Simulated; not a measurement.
# Geometry relaxation, with input and output: Cu (part 1 of 2)

The run: geometry relaxation of Cu (slab, 8 atoms in the cell). Method and program: DFT, PBEsol, plane waves, PAW, Ueff = -5 eV on Cu d, no spin polarisation.

The structure derives from a Materials Project entry. Some settings of this run were made unusual or wrong on purpose. The input holds or restrains some coordinates.

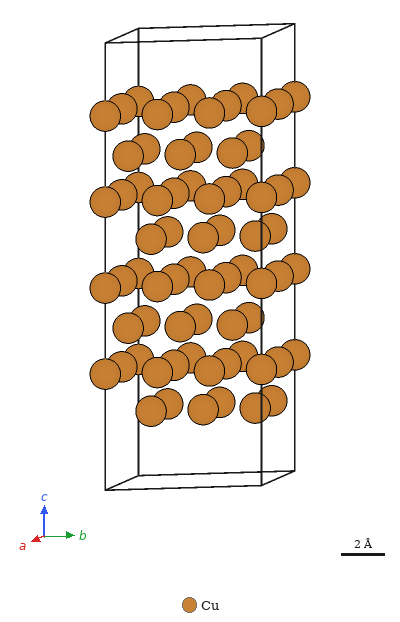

**Figure 1.** The structure as given in the input (spheres-only view of the 2 × 3 repeat of the cell, with the vacuum cut short, seen slightly off an axis). An atom can appear more than once, as a periodic image.

## Outcome

```tsv
quantity	value
outcome	converged under the restraints of the input
electrons treated	152
free energy	−52714.1351 eV
Fermi energy	7.309 eV
gap on the k-point mesh	none (metallic)
final volume	172.72 Å³
largest force (length of the vector) at the end, held atoms and coordinates included	0.035 eV/Å
hardware	2 threads of Intel Xeon (Sapphire Rapids), 64 GiB of memory available, shared host
wall time	40 s (CPU time 79 s)
peak memory	0.71 GiB
```

## Diagnosis

This input holds a deliberate fault: an enormous or negative U (`hamiltonian.hubbard`). Such a U lies far outside the physical range. The run converged all the same; its numbers are those of the faulty input and shouldn't be used.

## Input file
```yaml
crystal:
  lattice:
    - [2.519798429, 0.0, 0.0]
    - [-1.2598992145, 2.1822094519, 0.0]
    - [0.0, 0.0, 31.4116958574]
  atoms:
    - { symbol: Cu, position: [0.3333333333, 0.6666666667, 0.270599844] }
    - { symbol: Cu, position: [0.0, 0.0, 0.3361427457] }
    - { symbol: Cu, position: [0.6666666667, 0.3333333333, 0.4016856474] }
    - { symbol: Cu, position: [0.0, 0.0, 0.4672285491] }
    - { symbol: Cu, position: [0.3333333333, 0.6666666667, 0.5327714509] }
    - { symbol: Cu, position: [0.0, 0.0, 0.5983143526] }
    - { symbol: Cu, position: [0.6666666667, 0.3333333333, 0.6638572543] }
    - { symbol: Cu, position: [0.0, 0.0, 0.729400156] }
basis:
  ecutwfc: 420
kpoints:
  mp_grid: { grid: [12, 12, 1] }
hamiltonian:
  xc: pbesol
  hubbard: { sites: [{ species: Cu, l: d, u_eff: -5.0 }] }
scf:
  occupations: { method: gaussian, width: 0.1 }
  max_iter: 100
output:
  forces: true
  eigenvalues: true
relax:
  adjacent_minimum: "off"
  f_tol: 0.03
  max_steps: 70
  constraints: [{ sites: [0, 1, 2, 3] }]
efield:
  axis: 3
  dipole_correction: true
  ramp_width: 0.04
```

Command:
```bash
dft run input.yaml --threads 2 --pin off --max-ram 5120MiB --backend cpu --events-out ev --progress --plain --runs-dir out
```

## What the program printed
```
The last accepted step is kept in [file] (removed where the run ends without a failure and the disk answers)
Cu: projections on atomic orbitals take those of the free atom [Ne] 3s2 3p6 3d10 4s1, of charge +0.00 (hamiltonian.pseudopotentials.projection_atoms); the dataset's partial waves leave at most 2.0e-6 of an orbital's norm unspanned inside its sphere
Engine: dft, x86_64-unknown-linux-gnu
Pseudopotentials: kind: paw
Pseudopotential: Cu, paw, valence charge 19, recommended cutoff 420 eV (normal), Cu.paw
Functional definition: PBEsol
  exchange = pbesol_x
  correlation = pbesol_c
Crystal: 8 atoms, lattice volume = 172.724 Å³
Basis set: ecut = 420 eV, 3399 PW (Γ), exchange–correlation on 36×36×432 points (8 copies of the dense FFT grid, shifted against one another)
Bands: 92, of which v1, the nominal top of the filled ones, is band 76 counted from 1 (75 counted from 0)
Symmetry: 6 space group operations
Space group: P3m1 (ITA 156), of the structure as read, at distance tolerance 5.6e-5 Å
k-points: 19 of 144 (time reversal used)
Non-local potential: Cu, projectors of the file, l = 0: 3, l = 1: 2, l = 2: 3, l = 3: 1
PAW form: soft (Blöchl's): semilocal exchange-correlation on the pseudo side does not see the compensation charge
PAW frozen core: Cu, regenerated for the run's functional, and the local potential with it (the file was generated under x = pbe(κ = 0.804, μ = 0.2195149727645171), c = pbe(β = 0.06672455060314922))
PAW one-centre angular grid: Cu, 590 points (default); XC on 64 Gauss nodes
Initial density: superposition of atomic densities (neutral atoms: chi_scale 0, normalization atom)
Initial wavefunctions: pseudopotential atomic-orbital guess
Functional: x = pbesol(κ = 0.804, μ = 0.12345679012345678), c = pbesol(β = 0.046)
SCF iter   1: F=—  HF=-52730.273096 eV  |F-HF|=—  |Δ(HF+E_count)|=         —  Δρ=3.02e-1  dr2=9.65e1  ethr=3.10e-3  p=0.000 e·Å  D=3.47e-13 V/Å  ΔV_dip=-0.00 eV  dr2_dipole=4.52e-3  V_vac-E_F(+/−)=2.53/2.53 eV  ⟨swp⟩=7.7  Hψ=7230  notcnv=0  defer=52
efield: sawtooth ramp at fractional position 0.9800 (placed from the atoms, in the widest stretch of the axis that holds none; the zero of the levels goes with the place), width 0.0400; the density the first Hamiltonian is built on has a dipole p = 0.000 e·Å; the dipole correction subtracts the counter field D = 3.47e-13 V/Å, which shifts the + side's vacuum level by -0.00 eV against the − side's; the planar-averaged density in the ramp window peaks in size at 1.4e-5 e/Å³
preconditioner: auto → LDOS  [metal: Δε(μ)=0.016 eV  Ē_g=6.884 eV  σ=0.100 eV  W_gap=0.09  n_scr=26 (ndim 8)  ℏωp=26.5 eV  f_vac=0.453  D(μ)=14.00/eV (n_scr^D=188)  β→1.0]
SCF iter   2: F=—  HF=-52750.156035 eV  |F-HF|=—  |Δ(HF+E_count)|=    1.99e1  Δρ=3.27e-1  dr2=6.92e1  ethr=3.10e-3  p=0.000 e·Å  D=3.61e-4 V/Å  ΔV_dip=-0.01 eV  dr2_dipole=5.76e-2  V_vac-E_F(+/−)=8.19/8.22 eV  ⟨swp⟩=4.1  Hψ=5349  notcnv=0  defer=136
SCF iter   3: F=—  HF=-52716.207140 eV  |F-HF|=—  |Δ(HF+E_count)|=    3.39e1  Δρ=1.12e-1  dr2=6.13e0  ethr=3.10e-3  p=0.000 e·Å  D=2.09e-4 V/Å  ΔV_dip=-0.01 eV  dr2_dipole=6.28e-2  V_vac-E_F(+/−)=6.47/6.48 eV  ⟨swp⟩=3.9  Hψ=4515  notcnv=0  defer=173
SCF iter   4: F=—  HF=-52718.408534 eV  |F-HF|=—  |Δ(HF+E_count)|=    2.20e0  Δρ=2.60e-1  dr2=2.56e2  ethr=3.10e-3  p=0.000 e·Å  D=2.18e-4 V/Å  ΔV_dip=-0.01 eV  dr2_dipole=4.14e-1  V_vac-E_F(+/−)=4.47/4.48 eV  ⟨swp⟩=3.9  Hψ=3958  notcnv=0  defer=162  recentre
SCF iter   5: F=—  HF=-52713.827862 eV  |F-HF|=—  |Δ(HF+E_count)|=    4.58e0  Δρ=5.03e-2  dr2=6.03e0  ethr=3.10e-3  p=0.001 e·Å  D=5.60e-4 V/Å  ΔV_dip=-0.02 eV  dr2_dipole=1.62e0  V_vac-E_F(+/−)=5.60/5.62 eV  ⟨swp⟩=2.7  Hψ=3605  notcnv=0  defer=141
SCF iter   6: F=—  HF=-52713.811758 eV  |F-HF|=—  |Δ(HF+E_count)|=   1.61e-2  Δρ=2.90e-2  dr2=1.62e0  ethr=3.10e-3  p=0.001 e·Å  D=1.28e-3 V/Å  ΔV_dip=-0.04 eV  dr2_dipole=3.10e-1  V_vac-E_F(+/−)=5.50/5.54 eV  ⟨swp⟩=2.1  Hψ=2228  notcnv=0  defer=163
SCF iter   7: F=—  HF=-52714.192588 eV  |F-HF|=—  |Δ(HF+E_count)|=   3.81e-1  Δρ=2.99e-2  dr2=3.14e0  ethr=1.06e-3  p=0.001 e·Å  D=1.03e-3 V/Å  ΔV_dip=-0.03 eV  dr2_dipole=6.75e-1  V_vac-E_F(+/−)=5.29/5.32 eV  ⟨swp⟩=2.3  Hψ=2407  notcnv=0  defer=163
SCF iter   8: F=—  HF=-52714.211995 eV  |F-HF|=—  |Δ(HF+E_count)|=   1.94e-2  Δρ=2.60e-2  dr2=1.79e0  ethr=1.06e-3  p=0.001 e·Å  D=1.34e-3 V/Å  ΔV_dip=-0.04 eV  dr2_dipole=2.21e-1  V_vac-E_F(+/−)=5.18/5.22 eV  ⟨swp⟩=2.1  Hψ=1864  notcnv=0  defer=163
SCF iter   9: F=—  HF=-52714.148192 eV  |F-HF|=—  |Δ(HF+E_count)|=   6.38e-2  Δρ=8.06e-3  dr2=2.77e-1  ethr=1.06e-3  p=0.002 e·Å  D=1.64e-3 V/Å  ΔV_dip=-0.05 eV  dr2_dipole=4.32e-2  V_vac-E_F(+/−)=5.12/5.17 eV  ⟨swp⟩=2.1  Hψ=2030  notcnv=0  defer=156
SCF iter  10: F=—  HF=-52714.148504 eV  |F-HF|=—  |Δ(HF+E_count)|=   3.12e-4  Δρ=1.40e-2  dr2=8.36e-1  ethr=1.82e-4  p=0.002 e·Å  D=1.76e-3 V/Å  ΔV_dip=-0.06 eV  dr2_dipole=2.46e-6  V_vac-E_F(+/−)=5.02/5.07 eV  ⟨swp⟩=2.0  Hψ=2455  notcnv=0  defer=156  recentre
SCF iter  11: F=—  HF=-52714.140003 eV  |F-HF|=—  |Δ(HF+E_count)|=   8.50e-3  Δρ=9.58e-3  dr2=5.91e-1  ethr=1.82e-4  p=0.002 e·Å  D=1.61e-3 V/Å  ΔV_dip=-0.05 eV  dr2_dipole=4.27e-2  V_vac-E_F(+/−)=4.96/5.01 eV  ⟨swp⟩=1.9  Hψ=1773  notcnv=0  defer=156
SCF iter  12: F=—  HF=-52714.142581 eV  |F-HF|=—  |Δ(HF+E_count)|=   2.58e-3  Δρ=4.89e-3  dr2=2.39e-1  ethr=1.82e-4  p=0.001 e·Å  D=1.47e-3 V/Å  ΔV_dip=-0.05 eV  dr2_dipole=3.87e-3  V_vac-E_F(+/−)=5.02/5.07 eV  ⟨swp⟩=2.0  Hψ=1845  notcnv=0  defer=156
SCF iter  13: F=—  HF=-52714.141697 eV  |F-HF|=—  |Δ(HF+E_count)|=   8.84e-4  Δρ=4.22e-3  dr2=1.76e-1  ethr=1.57e-4  p=0.001 e·Å  D=1.14e-3 V/Å  ΔV_dip=-0.04 eV  dr2_dipole=8.15e-4  V_vac-E_F(+/−)=4.93/4.96 eV  ⟨swp⟩=1.4  Hψ=1780  notcnv=0  defer=156
SCF iter  14: F=—  HF=-52714.138832 eV  |F-HF|=—  |Δ(HF+E_count)|=   2.87e-3  Δρ=4.70e-3  dr2=1.97e-1  ethr=1.16e-4  p=0.001 e·Å  D=8.15e-4 V/Å  ΔV_dip=-0.03 eV  dr2_dipole=4.33e-3  V_vac-E_F(+/−)=4.88/4.91 eV  ⟨swp⟩=1.1  Hψ=1593  notcnv=0  defer=156
SCF iter  15: F=—  HF=-52714.136806 eV  |F-HF|=—  |Δ(HF+E_count)|=   2.03e-3  Δρ=4.42e-3  dr2=1.54e-1  ethr=1.16e-4  p=0.000 e·Å  D=1.10e-4 V/Å  ΔV_dip=-0.00 eV  dr2_dipole=1.19e-3  V_vac-E_F(+/−)=4.77/4.78 eV  ⟨swp⟩=1.5  Hψ=1685  notcnv=0  defer=156
SCF iter  16: F=—  HF=-52714.135188 eV  |F-HF|=—  |Δ(HF+E_count)|=   1.62e-3  Δρ=2.03e-3  dr2=3.28e-2  ethr=1.01e-4  p=-0.000 e·Å  D=-3.20e-4 V/Å  ΔV_dip=0.01 eV  dr2_dipole=1.48e-5  V_vac-E_F(+/−)=4.74/4.73 eV  ⟨swp⟩=1.4  Hψ=1693  notcnv=0  defer=156
SCF iter  17: F=—  HF=-52714.135547 eV  |F-HF|=—  |Δ(HF+E_count)|=   3.59e-4  Δρ=1.02e-3  dr2=2.43e-2  ethr=2.16e-5  p=-0.000 e·Å  D=-2.86e-4 V/Å  ΔV_dip=0.01 eV  dr2_dipole=1.29e-3  V_vac-E_F(+/−)=4.73/4.72 eV  ⟨swp⟩=1.6  Hψ=1846  notcnv=0  defer=156
SCF iter  18: F=—  HF=-52714.135417 eV  |F-HF|=—  |Δ(HF+E_count)|=   1.30e-4  Δρ=1.19e-3  dr2=5.99e-3  ethr=1.60e-5  p=-0.000 e·Å  D=-1.61e-4 V/Å  ΔV_dip=0.01 eV  dr2_dipole=4.91e-4  V_vac-E_F(+/−)=4.75/4.75 eV  ⟨swp⟩=1.5  Hψ=1683  notcnv=0  defer=156
SCF iter  19: F=—  HF=-52714.135430 eV  |F-HF|=—  |Δ(HF+E_count)|=   1.28e-5  Δρ=2.15e-3  dr2=2.56e-2  ethr=3.94e-6  p=-0.000 e·Å  D=-9.95e-5 V/Å  ΔV_dip=0.00 eV  dr2_dipole=1.95e-4  V_vac-E_F(+/−)=4.75/4.75 eV  ⟨swp⟩=2.1  Hψ=2289  notcnv=0  defer=156  recentre
SCF iter  20: F=—  HF=-52714.135132 eV  |F-HF|=—  |Δ(HF+E_count)|=   2.98e-4  Δρ=8.22e-4  dr2=5.88e-3  ethr=3.94e-6  p=-0.000 e·Å  D=-1.60e-4 V/Å  ΔV_dip=0.01 eV  dr2_dipole=2.23e-4  V_vac-E_F(+/−)=4.75/4.74 eV  ⟨swp⟩=1.2  Hψ=1602  notcnv=0  defer=156
SCF iter  21: F=—  HF=-52714.135108 eV  |F-HF|=—  |Δ(HF+E_count)|=   2.42e-5  Δρ=3.91e-4  dr2=3.40e-3  ethr=3.87e-6  p=-0.000 e·Å  D=-4.87e-5 V/Å  ΔV_dip=0.00 eV  dr2_dipole=2.70e-4  V_vac-E_F(+/−)=4.76/4.76 eV  ⟨swp⟩=1.8  Hψ=1879  notcnv=0  defer=156
SCF iter  22: F=—  HF=-52714.135068 eV  |F-HF|=—  |Δ(HF+E_count)|=   3.98e-5  Δρ=4.19e-4  dr2=1.43e-3  ethr=2.24e-6  p=-0.000 e·Å  D=-5.35e-5 V/Å  ΔV_dip=0.00 eV  dr2_dipole=2.14e-6  V_vac-E_F(+/−)=4.76/4.75 eV  ⟨swp⟩=1.2  Hψ=1657  notcnv=0  defer=156
SCF iter  23: F=—  HF=-52714.135077 eV  |F-HF|=—  |Δ(HF+E_count)|=   9.41e-6  Δρ=3.29e-4  dr2=3.11e-4  ethr=9.42e-7  p=-0.000 e·Å  D=-6.21e-5 V/Å  ΔV_dip=0.00 eV  dr2_dipole=3.75e-6  V_vac-E_F(+/−)=4.75/4.75 eV  ⟨swp⟩=1.4  Hψ=1811  notcnv=0  defer=156
SCF iter  24: F=—  HF=-52714.135080 eV  |F-HF|=—  |Δ(HF+E_count)|=   2.81e-6  Δρ=3.08e-4  dr2=5.62e-4  ethr=2.04e-7  p=0.000 e·Å  D=1.34e-5 V/Å  ΔV_dip=-0.00 eV  dr2_dipole=1.23e-5  V_vac-E_F(+/−)=4.75/4.75 eV  ⟨swp⟩=2.1  Hψ=2251  notcnv=0  defer=156
SCF iter  25: F=—  HF=-52714.135062 eV  |F-HF|=—  |Δ(HF+E_count)|=   1.78e-5  Δρ=1.39e-4  dr2=1.08e-4  ethr=2.04e-7  p=0.000 e·Å  D=6.30e-5 V/Å  ΔV_dip=-0.00 eV  dr2_dipole=1.50e-5  V_vac-E_F(+/−)=4.76/4.76 eV  ⟨swp⟩=1.1  Hψ=1623  notcnv=0  defer=156
SCF iter  26: F=—  HF=-52714.135068 eV  |F-HF|=—  |Δ(HF+E_count)|=   5.93e-6  Δρ=9.00e-5  dr2=6.13e-5  ethr=7.08e-8  p=0.000 e·Å  D=8.95e-5 V/Å  ΔV_dip=-0.00 eV  dr2_dipole=1.98e-6  V_vac-E_F(+/−)=4.76/4.76 eV  ⟨swp⟩=2.0  Hψ=2266  notcnv=0  defer=156
SCF iter  27: F=—  HF=-52714.135068 eV  |F-HF|=—  |Δ(HF+E_count)|=   1.11e-7  Δρ=1.10e-4  dr2=2.37e-5  ethr=4.03e-8  p=0.000 e·Å  D=9.58e-5 V/Å  ΔV_dip=-0.00 eV  dr2_dipole=1.88e-8  V_vac-E_F(+/−)=4.76/4.76 eV  ⟨swp⟩=1.1  Hψ=1621  notcnv=0  defer=156
SCF iter  28: F=—  HF=-52714.135065 eV  |F-HF|=—  |Δ(HF+E_count)|=   2.99e-6  Δρ=9.00e-5  dr2=4.25e-5  ethr=1.48e-8  p=0.000 e·Å  D=9.44e-5 V/Å  ΔV_dip=-0.00 eV  dr2_dipole=2.80e-6  V_vac-E_F(+/−)=4.76/4.76 eV  ⟨swp⟩=14.6  Hψ=9111  notcnv=0
SCF iter  29: F=—  HF=-52714.135070 eV  |F-HF|=—  |Δ(HF+E_count)|=   4.67e-6  Δρ=6.94e-5  dr2=2.65e-5  ethr=1.56e-8  p=0.000 e·Å  D=1.02e-4 V/Å  ΔV_dip=-0.00 eV  dr2_dipole=5.37e-7  V_vac-E_F(+/−)=4.75/4.76 eV  ⟨swp⟩=2.1  Hψ=2039  notcnv=0
SCF iter  30: F=-52714.135068 eV  HF=-52714.135069 eV  |F-HF|=1.16e-6  |Δ(HF+E_count)|=   4.52e-7  Δρ=2.23e-5  dr2=2.21e-6  ethr=1.48e-8  p=0.000 e·Å  D=1.01e-4 V/Å  ΔV_dip=-0.00 eV  dr2_dipole=1.26e-7  V_vac-E_F(+/−)=4.75/4.76 eV  ⟨swp⟩=6.9  Hψ=5286  notcnv=0
SCF 1 converged in 30 iterations: F = -52714.135068 eV  dr2 = 2.21e-6
  greatest PAW one-centre occupation: 1.000 electrons in one spin orbital (limit 2), on the Cu atom at site 7 (counted from 0), in its partial waves of l = 0
relax step   1: F+E_penalty+E_count = -52714.13506831 eV  Δ(F+E_penalty+E_count) = +0.000e0 eV  max|allowed force component| = 3.070e-2 eV/Å  Δτ_max = 0.0000 Å  (30 SCF iters, dr2 threshold 2.25e-5 eV, accepted)
Initial density: handed on by an earlier stage of this run
Initial wavefunctions: those handed on with the density
iter 1 solved again at ethr=3.25e-8 eV; its pass at ethr=3.10e-3 eV (dr2=4.94e-5 eV) is discarded
```
